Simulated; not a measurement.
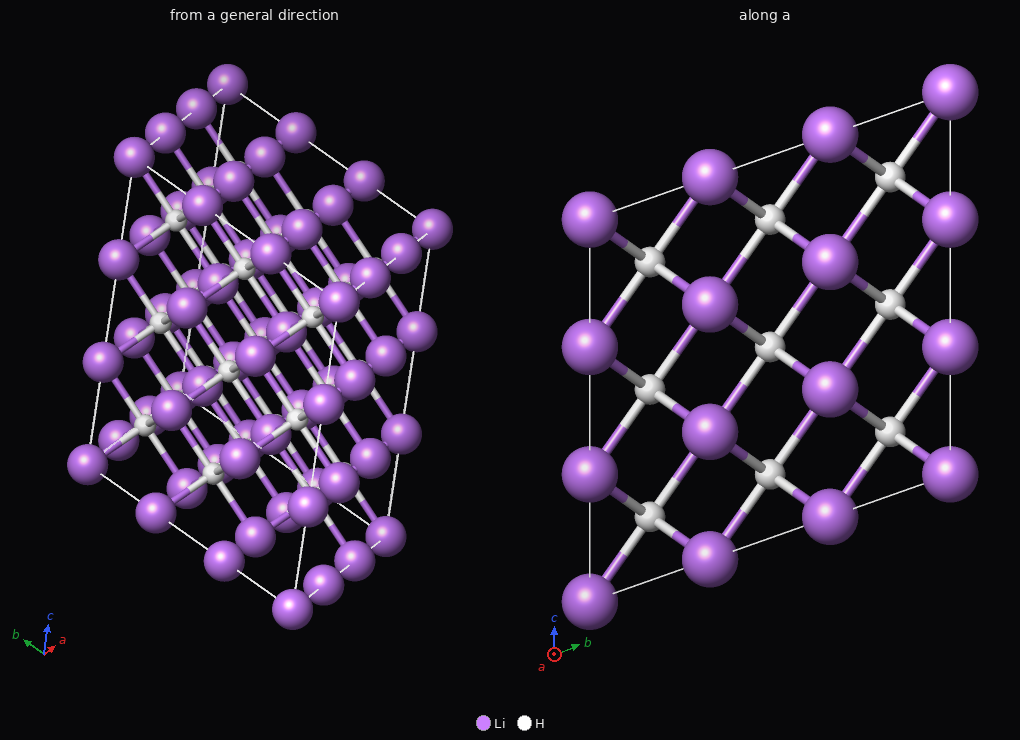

A ball-and-stick rendering, viewed from a general direction and along the a axis. Atoms at the boundary of the simulation cell (the box) are drawn once for each face, edge or corner they touch.

The composition is Li27H26.

**Give the coordination environment of H.**

Each H has six Li in an octahedral arrangement.

**Is the bonded network molecular, chain-like, layered or three-dimensional?**

The bonds build a three-dimensional framework.

The cell started as a structure as deposited in the Crystallography Open Database, repeated into a supercell with a point defect put in. Earlier steps of the study may have refined or changed the cell and positions. It was run through an electronic-structure code as a DFT input.

Cost: the run behind this (53 atoms in its input) needed 56 s of wall time on one thread of Arm Neoverse V2. The host was shared, and the program was a development build.
